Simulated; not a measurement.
**Geometry relaxation of W (part 2 of 2)**

Continued. System: W (slab, 3 atoms in the cell). Method: DFT PBE, scalar-relativistic, plane waves, PAW, PAW set soft_1, no spin polarisation; cutoff 420 eV, 11×11×1 k-mesh, Gaussian smearing of 0.1 eV. The structure derives from an entry of the Crystallography Open Database. The input holds or restrains some coordinates.

Geometry of the input (Å; fractional positions):
```
2.7572  0.0000  0.0000
-0.9191  2.5995  0.0000
0.0000  0.0000  18.5024
W  0.5000  0.5000  0.3783
W  0.0000  0.0000  0.5000
W  0.5000  0.5000  0.6217
```

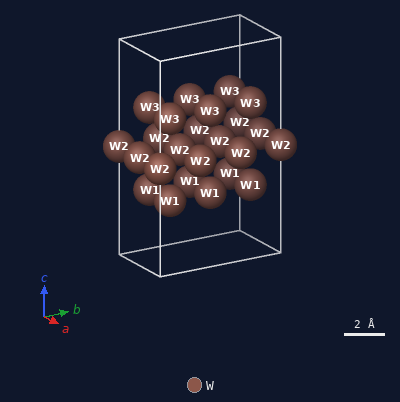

*The geometry at step 2 of the log (spheres-only view of the 2 × 3 repeat of the cell, with the vacuum cut short, seen slightly off an axis; atoms are numbered from 1 in the order of the input).*

**Output, continued**
```
SCF iter   1: F=—  HF=-31154.770657 eV  |F-HF|=—  |Δ(HF+E_count)|=         —  Δρ=4.31e-4  dr2=1.04e-3  ethr=1.04e-5  p=0.001 e·Å  D=7.69e-4 V/Å  ΔV_dip=-0.01 eV  dr2_dipole=1.08e-4  V_vac-E_F(+/−)=4.90/4.91 eV  ⟨swp⟩=2.0  Hψ=1786  notcnv=0
efield: sawtooth ramp at fractional position 0.9800 (handed on by an earlier solve), width 0.0400; the density the first Hamiltonian is built on has a dipole p = 0.001 e·Å; the dipole correction subtracts the counter field D = 7.69e-4 V/Å, which shifts the + side's vacuum level by -0.01 eV against the − side's; the planar-averaged density in the ramp window peaks in size at 1.8e-6 e/Å³
preconditioner: auto → LDOS  [metal: Δε(μ)=0.012 eV  Ē_g=4.630 eV  σ=0.100 eV  W_gap=0.07  n_scr=12 (ndim 8)  ℏωp=13.7 eV  f_vac=0.544  D(μ)=2.47/eV (n_scr^D=10)  β→1.0]
SCF iter   2: F=—  HF=-31154.770618 eV  |F-HF|=—  |Δ(HF+E_count)|=   3.93e-5  Δρ=2.81e-4  dr2=3.90e-4  ethr=2.47e-6  p=-0.000 e·Å  D=-2.48e-4 V/Å  ΔV_dip=0.00 eV  dr2_dipole=3.48e-8  V_vac-E_F(+/−)=4.91/4.91 eV  ⟨swp⟩=2.0  Hψ=1551  notcnv=0  defer=1
SCF iter   3: F=—  HF=-31154.770557 eV  |F-HF|=—  |Δ(HF+E_count)|=   6.08e-5  Δρ=7.04e-5  dr2=2.50e-5  ethr=9.30e-7  p=0.000 e·Å  D=1.77e-4 V/Å  ΔV_dip=-0.00 eV  dr2_dipole=1.23e-7  V_vac-E_F(+/−)=4.91/4.91 eV  ⟨swp⟩=3.3  Hψ=1782  notcnv=0  defer=1
SCF iter   4: F=—  HF=-31154.770553 eV  |F-HF|=—  |Δ(HF+E_count)|=   4.08e-6  Δρ=1.90e-5  dr2=1.18e-6  ethr=5.96e-8  p=0.000 e·Å  D=6.45e-5 V/Å  ΔV_dip=-0.00 eV  dr2_dipole=1.34e-8  V_vac-E_F(+/−)=4.91/4.91 eV  ⟨swp⟩=2.3  Hψ=1336  notcnv=0  defer=1
SCF iter   5: F=-31154.770553 eV  HF=-31154.770553 eV  |F-HF|=1.26e-8  |Δ(HF+E_count)|=   2.72e-7  Δρ=5.04e-6  dr2=6.37e-8  ethr=2.38e-10  p=0.000 e·Å  D=2.01e-5 V/Å  ΔV_dip=-0.00 eV  dr2_dipole=1.43e-10  V_vac-E_F(+/−)=4.91/4.91 eV  ⟨swp⟩=7.2  Hψ=5052  notcnv=0
SCF 4 converged in 5 iterations: F = -31154.770553 eV  dr2 = 6.37e-8
relax step   4: F+E_penalty+E_count = -31154.77055306 eV  Δ(F+E_penalty+E_count) = -2.884e-4 eV  max|allowed force component| = 2.214e-3 eV/Å  Δτ_max = 0.0042 Å  (5 SCF iters, accepted)
```

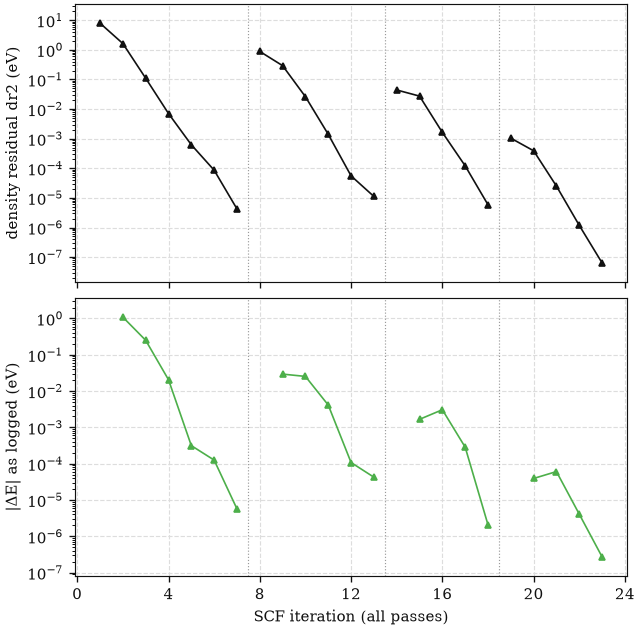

*Convergence of the self-consistent field: density residual dr2 and size of the energy change against the SCF iteration. The dotted lines part the SCF passes of the relaxation: geometry steps, rejected trials and re-solves on a re-selected basis.*

The passes take 7, 6, 5 and 5 iterations.

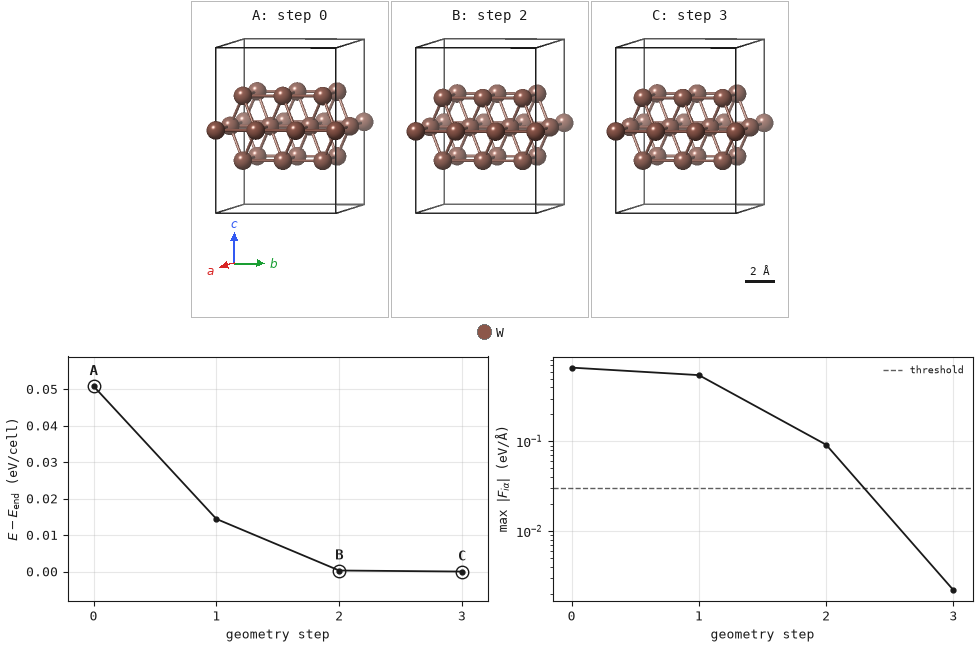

*Frames of the restrained relaxation (ball-and-stick view of the 2 × 3 repeat of the cell, with the vacuum cut short, seen slightly off an axis) above the curves, on which the letters mark them (the first geometry is step 0 here and step 1 in the log).*

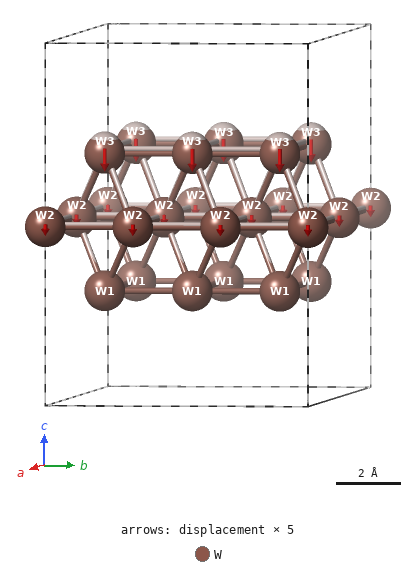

*Start (faint) and end (solid) with the displacements as red arrows, magnified 5 times (ball-and-stick view of the 2 × 3 repeat of the cell, with the vacuum cut short, seen slightly off an axis).*

W3 moves most: 0.15 Å. The lattice vectors keep their values. Among the contacts that change: W1–W2 2.757 → 2.698 Å. After 3 geometry steps the energy has fallen by 50.8 meV per cell of the calculation. The largest force component goes from 0.66 to 0.0022 eV/Å. (Atoms are counted from 1 in the order of the input.)

```
SCF converged after 5 iterations
Free energy (F): -31154.770553 eV
Harris-Foulkes:  -31154.770553 eV  (|F-HF|=1.26e-8)
Internal energy: -31154.758197 eV  (E = F + TS)
E sigma→0 (E₀):  -31154.764375 eV
Entropy (-TS):   -0.012356 eV (-4.119 meV/atom)
Fermi energy:    4.954034 eV
Dipole field:    D = 0.000040 V/Å  (p = 0.000029 e·Å, saw-weighted, corrected)
Work function:   Φ+ = 4.9070 eV   Φ− = 4.9077 eV
Levels:          The Fermi level and band energies are counted from a zero that moves with the ramp; work functions are not
--- Per-component energies (eV) ---
  E_band       = -972.332210
  E_kinetic    = 1258.784590
  E_local      = -31355.116251  (includes V_loc(G=0)·N_el)
  E_nonlocal   = -75.029003
  E_hartree    = 15187.246689
  E_xc         = -798.773222
  E_vxc        = -688.212183  (∫ρ·V_xc dr)
  E_paw        = -25733.321846  (= ΣΔE_a)
  E_vpaw       = -487.236949  (= ΣTr[D̂ρ^β])
  E_aug_tail   = 0.000445  (compensation charges beyond the density's cutoff)
  E_efield     = 0.000000  (sawtooth field / dipole correction)
  E_vefield    = 0.000122  (∫n·V_field dr)
  E_ewald      = 10361.450400
  E_smearing   = -0.012356  (= −TS)
  E_closure    = 0.000000  (closes the sum)
  Σ components = -31154.770553   (vs F -31154.770553, Δ=0.00e0)
--- Forces (eV/Å), atoms counted from 1 ---
  atom   1  W      0.00000000     0.00000000    -0.00171668
  atom   2  W      0.00000000     0.00000000    -0.00061772
  atom   3  W      0.00000000     0.00000000     0.00221377
  max |Σ_I F_I| component: 1.21e-4 eV/Å
--- Band table (eV; the first three rows and the last of 36) ---
  k-point 0: bands = ["-69.0882", "-68.9263", "-68.9056", "-33.8120", "-33.3146", "-33.0581", "-32.7955", "-32.7873", "-32.6869", "-32.5949", "-32.5120", "-32.5119", "-3.7156", "-1.5496", "-0.9841", "1.7426", "2.9258", "3.5432", "3.7291", "3.9473", "4.3605", "4.4128", "5.7641", "6.8121", "7.0179", "7.0449"]
  k-point 1: bands = ["-69.0818", "-68.9214", "-68.9022", "-33.7898", "-33.3477", "-33.0538", "-32.8544", "-32.8261", "-32.6754", "-32.6425", "-32.5462", "-32.5417", "-3.4342", "-1.2791", "-0.6933", "1.7960", "2.9468", "3.2665", "3.6831", "4.0156", "4.1731", "4.6797", "5.3396", "6.6811", "6.7602", "7.0543"]
  k-point 2: bands = ["-69.0645", "-68.9084", "-68.8931", "-33.7305", "-33.4536", "-33.0657", "-32.9962", "-32.9173", "-32.7855", "-32.7186", "-32.5762", "-32.5714", "-2.6739", "-0.6342", "0.0408", "1.8769", "2.7759", "3.0611", "3.2937", "3.6319", "4.2741", "4.8516", "5.4995", "6.5758", "6.6572", "7.1293"]
  k-point 35: bands = ["-68.9725", "-68.8212", "-68.8085", "-33.8831", "-33.5290", "-33.5016", "-33.4797", "-33.4490", "-33.1374", "-33.1035", "-32.9919", "-32.7651", "-0.6109", "-0.0457", "-0.0128", "0.9135", "2.0317", "2.2311", "4.9729", "5.1374", "5.8831", "6.5099", "7.0472", "8.1165", "8.5367", "9.7247"]
--- Relaxed structure (4 steps of the walk, 4 accepted, 0 SCFs on fresh bases) ---
  F+E_penalty+E_count = -31154.77055306 eV   max|allowed force component| = 2.214e-3 eV/Å
  atoms:
    - { symbol: W, position: [0.5, 0.5, 0.3783286732000001] }
    - { symbol: W, position: [-3.183887410892473e-34, 9.261132631021465e-35, 0.4960503289602196] }
    - { symbol: W, position: [0.5, 0.5, 0.613768881567535] }
```

**Trajectory as extended XYZ (Å, eV, eV/Å), 4 frames, from step=1 to step=4**
```
3
Lattice="2.7572 0.0000 0.0000 -0.9191 2.5995 0.0000 0.0000 0.0000 18.5024" Properties=species:S:1:pos:R:3:forces:R:3 step=1 energy=-31154.71973
W     0.9191    1.2997    7.0000    0.0000   0.0000   0.6629
W     0.0000    0.0000    9.2512    0.0000   0.0000   0.0000
W     0.9191    1.2997   11.5024    0.0000   0.0000  -0.6629
3
Lattice="2.7572 0.0000 0.0000 -0.9191 2.5995 0.0000 0.0000 0.0000 18.5024" Properties=species:S:1:pos:R:3:forces:R:3 step=2 energy=-31154.75613
W     0.9191    1.2997    7.0000    0.0000   0.0000  -0.0497
W     0.0000    0.0000    9.1793    0.0000   0.0000  -0.4958
W     0.9191    1.2997   11.3034    0.0000   0.0000   0.5469
3
Lattice="2.7572 0.0000 0.0000 -0.9191 2.5995 0.0000 0.0000 0.0000 18.5024" Properties=species:S:1:pos:R:3:forces:R:3 step=3 energy=-31154.77026
W     0.9191    1.2997    7.0000    0.0000   0.0000   0.0294
W     0.0000    0.0000    9.1823    0.0000   0.0000  -0.0919
W     0.9191    1.2997   11.3534    0.0000   0.0000   0.0609
3
Lattice="2.7572 0.0000 0.0000 -0.9191 2.5995 0.0000 0.0000 0.0000 18.5024" Properties=species:S:1:pos:R:3:forces:R:3 step=4 energy=-31154.77055
W     0.9191    1.2997    7.0000    0.0000   0.0000  -0.0017
W     0.0000    0.0000    9.1781    0.0000   0.0000  -0.0006
W     0.9191    1.2997   11.3562    0.0000   0.0000   0.0022
```

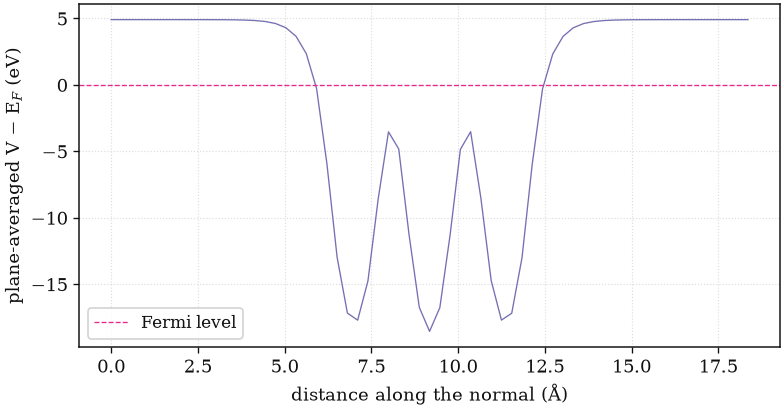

*Plane average of the electrostatic potential energy of an electron across the cell, from the Fermi level.*

The vacuum level lies 4.91 eV above the Fermi level.

A run of the PBE relaxation behind this (3 atoms in its input) took 5.6 s on 4 threads of Intel Xeon 6975P-C (Granite Rapids), with a peak memory of 0.51 GiB. Launch command: `dft run input.yaml --threads 4 --pin off --max-ram 12288MiB --backend cpu --events-out ev --progress --plain --runs-dir out`. The host was shared, and the program was a development build.
